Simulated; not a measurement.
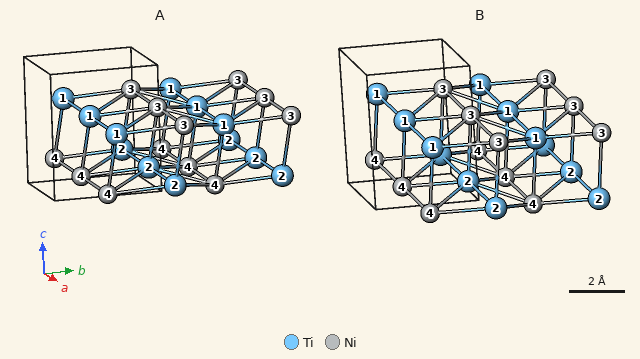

Two geometries of crystalline TiNi (built on the database_2 type), drawn at one scale. One is the start of a relaxation, the other its converged end. The picture is a ball-and-stick view of the cell of the calculation, repeated 3 × 2 × 1 with one cell outlined, seen slightly off an axis.

Level of theory: DFT PBE, scalar-relativistic, plane waves, PAW. (plane-wave cutoff 420 eV; k-point mesh 16 × 12 × 10; occupations gaussian; smearing width 0.1 eV; no spin polarisation; cell and atoms relaxed; force threshold 0.01 eV/Å; at most 80 steps)

Which one is relaxed?

Structure B is the relaxed one. Case: structure listed in a database for this formula (P-1, No. 2). The largest moves relative to the cell, 0.23 Å, are those of Ti1 and Ti2. Ti2 goes along +a. Largest moves by element: Ti 0.23 Å, Ni 0.20 Å. The volume changes by +2.0 %, with a 2.800 → 2.932 Å (+4.7 %), b 4.171 → 4.012 Å (−3.8 %), c 4.671 → 4.929 Å (+5.5 %), α 90.1° → 90.0°, β 95.6° → 107.3°. Some distances before and after: Ti1–Ti2 3.643 → 3.199 Å, Ti1–Ti2 (another image) 2.921 → 3.201 Å, Ni3–Ni3 2.800 → 2.932 Å, Ti1–Ti1 2.800 → 2.932 Å. The space group (tolerance 0.01 Å) goes from P-1 (No. 2) to Cmcm (No. 63). Over 17 accepted moves (22 points after the start) the energy falls by 52.7 meV per cell of the calculation. The largest force component goes from 0.15 to 0.00049 eV/Å. Pressure: 0.25 GPa at the start and 0.00 GPa at the end. The line search rejected the trial steps at points 5, 17 of the run, counted from 0. The SCF was repeated 3 times at an unchanged geometry on a basis and grid sized afresh for the cell, which shifted the energy by 2.4 meV per cell of the calculation at most. The run took 5.3 min on 4 threads of Intel(R) Xeon(R) 6975P-C (Granite Rapids), with other jobs on the host, peak memory 1.6 GiB.
